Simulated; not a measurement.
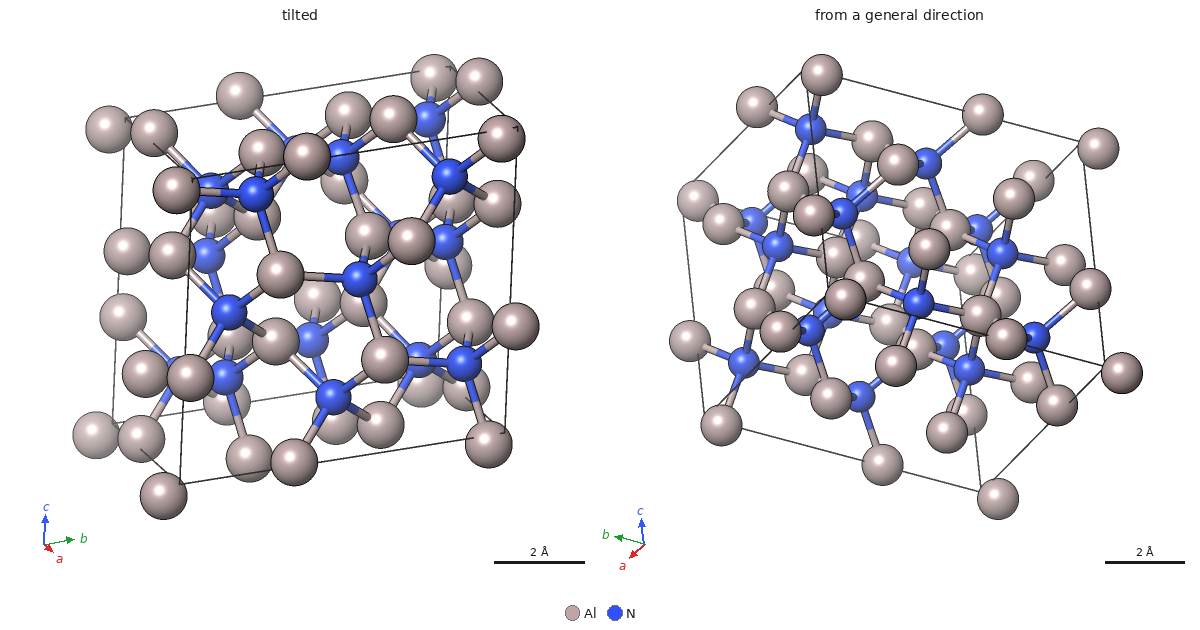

A ball-and-stick picture of a crystal structure, seen slightly off an axis and from a general direction. Lines trace the edges of the supercell. The host is AlN, in a cell of 36 sites, and the cell carries a charge of +1.

### What kind of defect was put in?

A nitrogen vacancy. Around the empty site lie four Al at about 1.9 to 2.0 Å.

Theory: DFT PBEsol, scalar-relativistic, plane waves, PAW. Numerical settings: a kinetic-energy cutoff of 420 eV, k-grid 2×2×2, Gaussian smearing of 0.02 eV, collinear spins.

### Does the defective cell carry a moment?

No net moment in this solution.

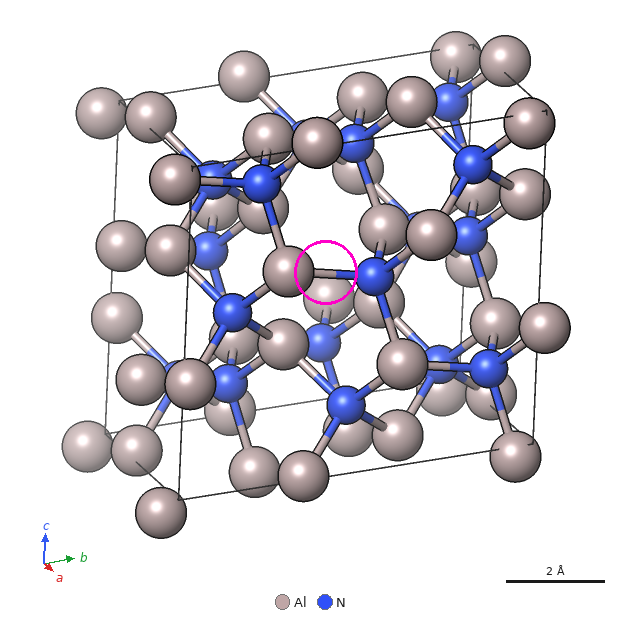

The same cell with a ring at the defect's site.

The atoms were relaxed in the host's cell with DFT PBEsol, scalar-relativistic, plane waves, PAW.

The PBEsol relaxation behind this (35 atoms in its input) took 33 s (wall time) on 8 threads of Arm Neoverse V1, with a peak memory of 1.6 GiB. The machine was shared with other jobs. The program was a development build.
